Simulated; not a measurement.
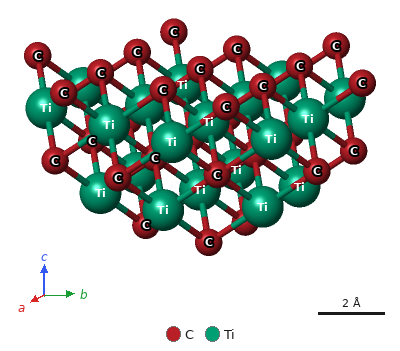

A slab of composition Ti5C6 (cut from the Fm-3m phase), before the relaxation. Style: ball-and-stick. Shown: the atoms within 5.8 Å of the atom that moves most (axes of the 3 × 2 repeat of the cell, outlined in the plane, without the vacuum), slightly off an axis.

Case: (1 1 1) slab, atoms relaxed. The slab is the (1 1 1) face of TiC.

Theory: DFT PBE, scalar-relativistic, plane waves, PAW.

Input file:
```yaml
crystal:
  lattice:
    - [3.0638392726, 0.0, 0.0]
    - [-1.5319196363, 2.6533626432, 0.0]
    - [0.0, 0.0, 27.5080714528]
  atoms:
    - { symbol: C, position: [0.3333333333, 0.6666666667, 0.2726472487] }
    - { symbol: Ti, position: [0.6666666667, 0.3333333333, 0.318117799] }
    - { symbol: C, position: [0.0, 0.0, 0.3635883492] }
    - { symbol: Ti, position: [0.3333333333, 0.6666666667, 0.4090588995] }
    - { symbol: C, position: [0.6666666667, 0.3333333333, 0.4545294497] }
    - { symbol: Ti, position: [0.0, 0.0, 0.5] }
    - { symbol: C, position: [0.3333333333, 0.6666666667, 0.5454705503] }
    - { symbol: Ti, position: [0.6666666667, 0.3333333333, 0.5909411005] }
    - { symbol: C, position: [0.0, 0.0, 0.6364116508] }
    - { symbol: Ti, position: [0.3333333333, 0.6666666667, 0.681882201] }
    - { symbol: C, position: [0.6666666667, 0.3333333333, 0.7273527513] }
basis:
  ecutwfc: 420
kpoints:
  mp_grid: { grid: [12, 12, 1] }
hamiltonian:
  xc: pbe
scf:
  occupations: { method: gaussian, width: 0.1 }
output:
  forces: true
  eigenvalues: true
relax:
  adjacent_minimum: "off"
  f_tol: 0.02
  max_steps: 60
efield:
  axis: 3
  dipole_correction: true
  ramp_width: 0.04
```

Launched with:
```bash
dft run input.yaml --threads 1 --pin off --max-ram 2560MiB --backend cpu --events-out ev --progress --plain --runs-dir out
```

### Where does the relaxation end?

The largest moves relative to the structure's centre, 0.12 Å, are those of C1 and C11. C11 goes along the normal (−c). By element the largest moves are C 0.12 Å, Ti 0.01 Å. The cell doesn't change. Among the contacts that change: Ti10–C11 2.166 → 2.094 Å, Ti8–Ti10 3.064 → 3.074 Å, C7–Ti8 2.166 → 2.162 Å. Among the angles between lasting bonds that change: C11–Ti10–C11 90.0° → 94.1°, Ti10–C11–Ti10 90.0° → 94.1°, C9–Ti10–C11 180.0° → 177.0°. Over 3 accepted moves (4 points after the start) the energy falls by 0.124 eV per cell of the calculation. Largest force component: 0.92 eV/Å at the start, 0.012 eV/Å at the end. 1 step only repeated the SCF at the same geometry.

After the run, drawn alike:

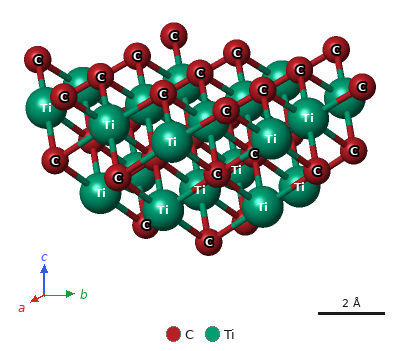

The PBE relaxation behind this (11 atoms in its input) needed 3.2 min on one thread of Intel Xeon at 2.5 GHz (Skylake/Cascade Lake), with a peak memory of 0.54 GiB. The host was shared, so the time is rough. The program was a development build.
